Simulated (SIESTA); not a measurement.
# ZnSO4: 7 runs along one coordinate

System: ZnSO4 (6 atoms in the cell).
Method: Kohn-Sham DFT of a periodic cell, PBEsol, PseudoDojo 0.4 standard, converted to PSML, no spin polarisation (SIESTA 5.4.2).

The 7 runs differ only in the geometry, by an even scaling of the cell at fixed fractional positions. The structure derives from a Materials Project entry.

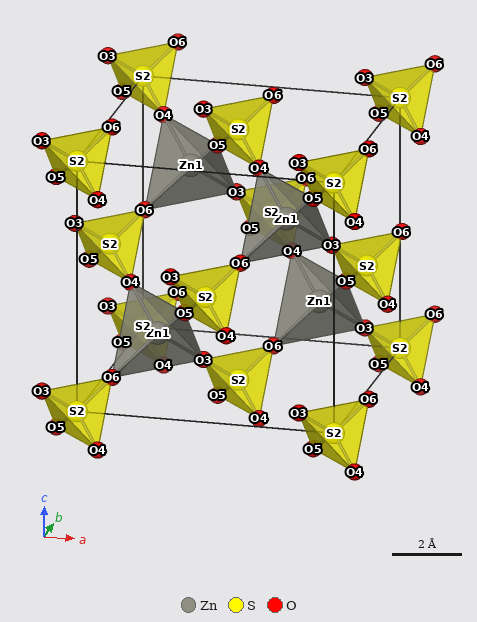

Figure 1. The structure of run 4 (polyhedral view of the cell 4 times as large as that of the calculation, set on its symmetry axes, seen at an oblique angle; polyhedra are completed across the faces of the cell; atoms are numbered from 1 in the order of the input). An atom can appear more than once, as a periodic image.

## Input of run 4
```
SystemName                      ZnSO4
SystemLabel                     ZnSO4
NumberOfSpecies                 3
NumberOfAtoms                   6
%block ChemicalSpeciesLabel
  1  30 Zn
  2  16 S
  3   8 O
%endblock ChemicalSpeciesLabel

LatticeConstant                 1.0 Ang
%block LatticeVectors
     0.0000000000     3.8728039823     3.8728039823
     3.8728039823     0.0000000000     3.8728039823
     3.8728039823     3.8728039823     0.0000000000
%endblock LatticeVectors
AtomicCoordinatesFormat         Fractional
%block AtomicCoordinatesAndAtomicSpecies
     0.7500000000     0.7500000000     0.7500000000  1  Zn
     0.0000000000     0.0000000000     0.0000000000  2  S
     0.3248795800     0.8917068067     0.8917068067  3  O
     0.8917068067     0.3248795800     0.8917068067  3  O
     0.8917068067     0.8917068067     0.8917068067  3  O
     0.8917068067     0.8917068067     0.3248795800  3  O
%endblock AtomicCoordinatesAndAtomicSpecies

%block kgrid.MonkhorstPack
    4   0   0  0.0
    0   4   0  0.0
    0   0   4  0.0
%endblock kgrid.MonkhorstPack
XC.Functional                   GGA
XC.Authors                      PBEsol
PAO.BasisSize                   DZP
PAO.EnergyShift                 0.003 Ry
Mesh.Cutoff                     800 Ry
OccupationFunction              FD
ElectronicTemperature           0.05 eV
MaxSCFIterations                120
SCF.MustConverge                false
SCF.Mixer.Method                Pulay
SCF.Mixer.Weight                0.25
SCF.Mixer.History               8
SCF.DM.Tolerance                5.0e-05
SCF.H.Tolerance                 1.0e-03 eV
WriteForces                     true
Charge.Mulliken                 end
%block PAO.Basis
  Zn 5
  n=3 0 2
    2.276 0.000
  n=4 0 2
    6.317 0.000
  n=3 1 2
    2.537 0.000
  n=4 1 1
    6.317
  n=3 2 2
    4.164 0.000
%endblock PAO.Basis
```

Command:
```bash
siesta ZnSO4.fdf > ZnSO4.out 2>&1
```

Lattice vectors (Å) and fractional positions of run 4:
```
   0.000000    3.872804    3.872804
   3.872804    0.000000    3.872804
   3.872804    3.872804    0.000000
Zn  0.750000  0.750000  0.750000
S   0.000000  0.000000  0.000000
O   0.324880  0.891707  0.891707
O   0.891707  0.324880  0.891707
O   0.891707  0.891707  0.891707
O   0.891707  0.891707  0.324880
```

Run 6 differs from it as follows:
```diff
-     0.0000000000     3.8728039823     3.8728039823
-     3.8728039823     0.0000000000     3.8728039823
-     3.8728039823     3.8728039823     0.0000000000
+     0.0000000000     3.9237677738     3.9237677738
+     3.9237677738     0.0000000000     3.9237677738
+     3.9237677738     3.9237677738     0.0000000000
```

## Results, with one run withheld

| run | volume per atom (Å³) | free energy per atom, from the lowest run given (meV) | pressure (GPa) | gap on the mesh (eV) |
| --- | --- | --- | --- | --- |
| 1 | 18.200 | 83.59 | 14.18 | 5.87 |
| 2 | 18.588 | 53.33 | 10.94 | 5.61 |
| 3 | 18.975 | 30.44 | 8.04 | 5.35 |
| 4 | 19.362 | 14.26 | 5.40 | 5.10 |
| 5 | 19.749 | 4.18 | 2.98 | 4.84 |
| 6 | 20.137 | ? | ? | ? |
| 7 | 20.524 | 0.00 | −1.06 | 4.35 |

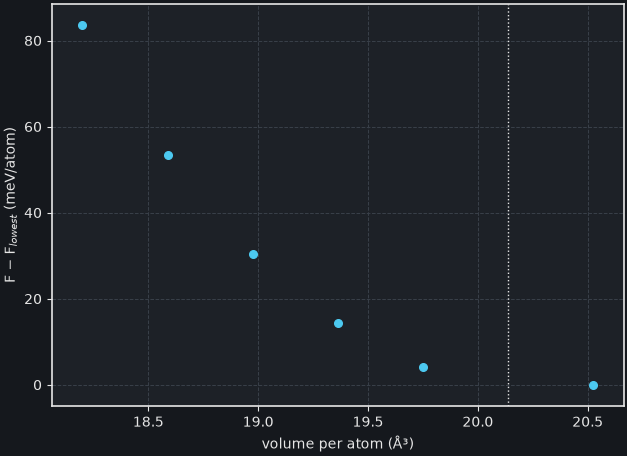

Figure 2. Free energy per atom of the runs given; the dotted line marks run 6.

What should run 6 give?

A cubic polynomial in V^(−2/3) (the Birch–Murnaghan form), fitted to the 6 runs given, misses them by at most 0.02 meV per atom. With x = V^(−2/3) − 0.13943 Å⁻², it reads F = 19.983 + 8286.6 x + 8.2334e+05 x² − 2.3703e+05 x³ (meV per atom). At run 6 it gives −0.44 meV per atom, and the run itself gives −0.34. The slope of the fit gives a pressure −dF/dV of 0.82 GPa there, and the run prints 0.82 GPa. The fit has its minimum at 20.294 Å³ per atom, where V d²F/dV² gives 105 GPa. Cell shape and fractional positions are held, so this is the stiffness under even scaling; the relaxed bulk modulus wasn't computed. The gap on the mesh goes, without turning, from 5.87 eV in run 1 to 4.35 eV in run 7; run 6 has 4.60 eV. These are gaps of this functional on this mesh, which can miss the band edges; they aren't the measured gap.

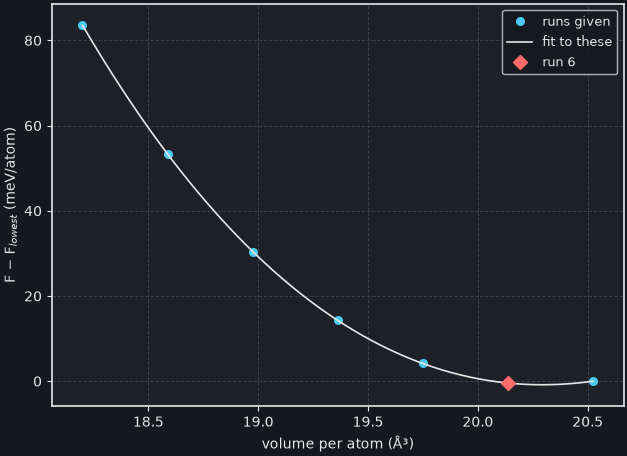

Figure 3. The fit and the withheld run.

## Some lines of the output (run 6)
```
[...]
outcell: Cell volume (Ang**3)        :    120.8203
stepf: Fermi-Dirac step function
siesta: Etot    =     -7760.510166
siesta: FreeEng =     -7760.510166
        iscf     Eharris(eV)        E_KS(eV)     FreeEng(eV)     dDmax    Ef(eV) dHmax(eV)
siesta: E_KS(eV) =            -7775.2214
siesta: E_KS - E_eggbox =     -7775.2214
siesta: Etot    =     -7775.221448
siesta: FreeEng =     -7775.221448
siesta:         Fermi =      -5.389543
siesta: Cell volume =        120.820293 Ang**3
    Orbital volume contribution        =           2.228696 eV
```

Notes: Points of doubt noted for this run: mulliken charges of long orbitals; valence orbitals made in semicore potential. With a small basis of atomic orbitals these values can differ much from converged plane-wave results.

Time and hardware: 7 timed runs behind this (PBEsol single point; inputs of 6 atoms) needed 29 to 32 s of wall time each (median 30 s), on one thread of Arm Neoverse V2. Launch command of the longest: `siesta < ZnSO4.fdf > ZnSO4.out 2>&1`. The hosts were shared with other jobs.
